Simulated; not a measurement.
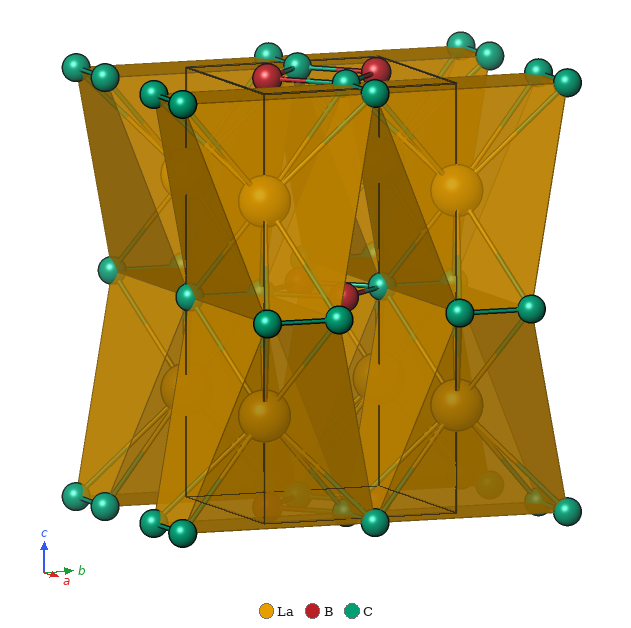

Polyhedral drawing of the structure, looking slightly off an axis. The conventional unit cell is drawn as a box. Some atoms of the next cells are drawn as well.

LaB$_{2}$C$_{2}$, space group P4_2/mmc (No. 131), a = 3.832 Å, b = 3.832 Å, c = 8.003 Å, α = 90.00°, β = 90.00°, γ = 90.00°. The cell started as a structure as deposited in the Crystallography Open Database. Earlier steps of the study may have refined or changed the cell and positions. A calculation with the program used it as input.

This one geometry was computed with an electronic-structure code (DFT, plane waves, PAW) at four levels of theory: PBE with spin-orbit coupling, PBEsol, r2SCAN and LDA.

> Which level gives the highest pressure at this volume, and what does that say about its equilibrium volume?

Highest: PBE with spin-orbit coupling (0.0 GPa) and r2SCAN (-0.3 GPa), which points to the largest equilibrium volume. Lowest, with the smallest volume: LDA (-7.4 GPa). Levels within 0.5 GPa of each other can't be told apart.

> How does the band gap change with the level of theory?

All levels give a metal.

> Collect the results in a table.

| level | cutoff (eV) | k-mesh of the run's cell | gap (eV) | pressure (GPa) |
| --- | --- | --- | --- | --- |
| PBE with spin-orbit coupling | 420 | 6×6×4 | metal | 0.0 |
| PBEsol | 420 | 6×6×4 | metal | -3.8 |
| r2SCAN | 500 | 6×6×4 | metal | -0.3 |
| LDA | 420 | 6×6×4 | metal | -7.4 |

Gaps are taken on the k-mesh, the band path or extra points of each run.

PAW datasets: the set soft_1.

Wall time of the runs with 10 atoms in the input: LDA single point, 7.8 s; PBEsol single point, 8.2 s; r2SCAN single point, 16 s; PBE single point with spin-orbit coupling, 57 s. They ran on 4 threads of AMD EPYC (Zen 3). Launch command: `dft run input.yaml --threads 4 --pin off --max-ram 8192MiB --backend cpu --events-out ev --progress --plain --runs-dir out`. The times give a sense of scale, and aren't a controlled comparison. The hosts were shared with other jobs. The program was a development build.
